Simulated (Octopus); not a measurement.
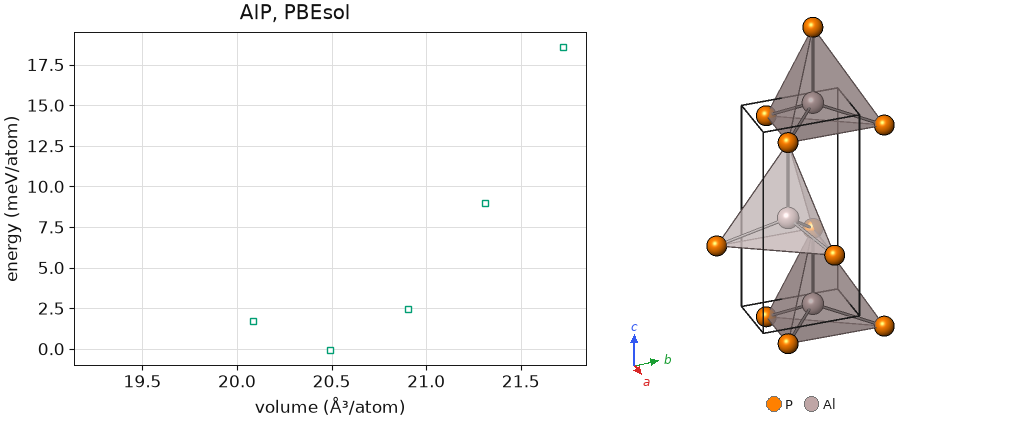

The plot gives the computed energy against volume for AlP, space group P6_3mc (No. 186). The conventional cell is drawn beside the plot.

The given structure:
```yaml
crystal:
  lattice:
    - [3.86348, 0.00000, 0.00000]
    - [-1.93174, 3.34587, 0.00000]
    - [0.00000, 0.00000, 6.34144]
  atoms:
    - { symbol: P, position: [0.66667, 0.33333, 0.87493] }
    - { symbol: P, position: [0.33333, 0.66667, 0.37493] }
    - { symbol: Al, position: [0.66667, 0.33333, 0.50007] }
    - { symbol: Al, position: [0.33333, 0.66667, 0.00007] }
```

Method: DFT on a real-space grid with pseudopotentials, no spin polarisation; energies at scaled volumes of the given cell, shape and fractions fixed, counted from the fit's minimum, third-order Birch-Murnaghan fit (Octopus 16.4). Level: PBEsol.

```tsv
setting	value
k mesh	8×8×4
occupations	Fermi–Dirac
smearing width	0.05 eV
potentials	pseudodojo_pbesol
program settings	grid points 23,23,37
```

The points at volume 19.26 Å³/atom and 19.67 Å³/atom are left out of the plot. What values does the calculation give there?

| volume (Å³/atom) | energy (meV/atom) |
| --- | --- |
| 19.26 | 19.61 |
| 19.67 | 8.28 |

Keep in mind: the atomic fractions, and in a volume scan the shape, are frozen while scaling, which makes layered, chain and framework solids too stiff.

Time and hardware: 8 timed runs behind this (PBEsol equation of state; inputs of 4 atoms) needed 5 to 38 min of wall time each (median 5.5 min), on one thread of Intel Xeon Platinum 8259CL (Skylake/Cascade Lake). The hosts were shared with other jobs, which can slow a run.
